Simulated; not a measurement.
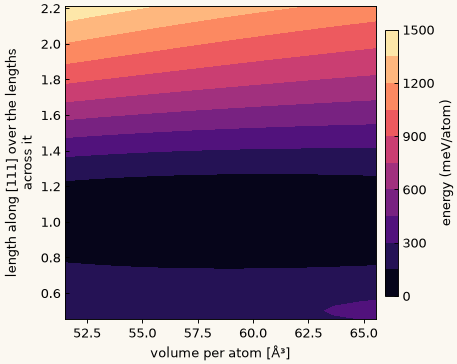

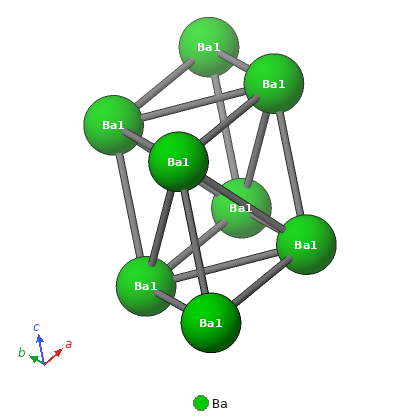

Energy landscape of Ba (Fm-3m, No. 225; 1 atom in the cell). 
- The energy is mapped over volume and the cell's shape.
- First axis: volume per atom. Second axis: length along [111] over the lengths across it, relative to the cubic cell.
- Nothing is relaxed (symmetry fixes all fractional coordinates).
- The grid has 7 × 9 points.
- Points are written as (first, second).
- All energies are given in meV/atom relative to the lowest grid point.
- Method: DFT PBEsol, scalar-relativistic, plane waves, PAW. Settings: cutoff 420 eV, k-mesh 14×14×14, gaussian smearing 0.15 eV, no spin polarisation.

In the figure: filled contours. Between grid points the surface is interpolated. The second picture is the structure at the lowest point

**What does the map say about the system?**

The lowest grid point is at (58.52 Å³, 1.000) [fcc]. The highest grid point, (51.50 Å³, 2.211), lies 1464 meV/atom above the lowest.

Grid values (meV/atom):

```csv
"second ↓, first →",51.50,53.84,56.18,58.52,60.86,63.20,65.54
2.211,1464,1395,1334,1278,1228,1182,1139
1.813,950,902,859,821,789,760,735
1.487,470,441,419,403,391,383,378
1.219,139,122,111,106,105,109,117
1.000,25,11,3,0,2,9,19
0.820,109,93,83,79,80,86,95
0.672,228,213,205,203,206,213,223
0.551,281,272,270,273,280,291,304
0.452,278,271,269,272,280,290,304
```

The whole map (63 points run) took 18 min on 1 thread of Arm Neoverse N1, on a shared host.
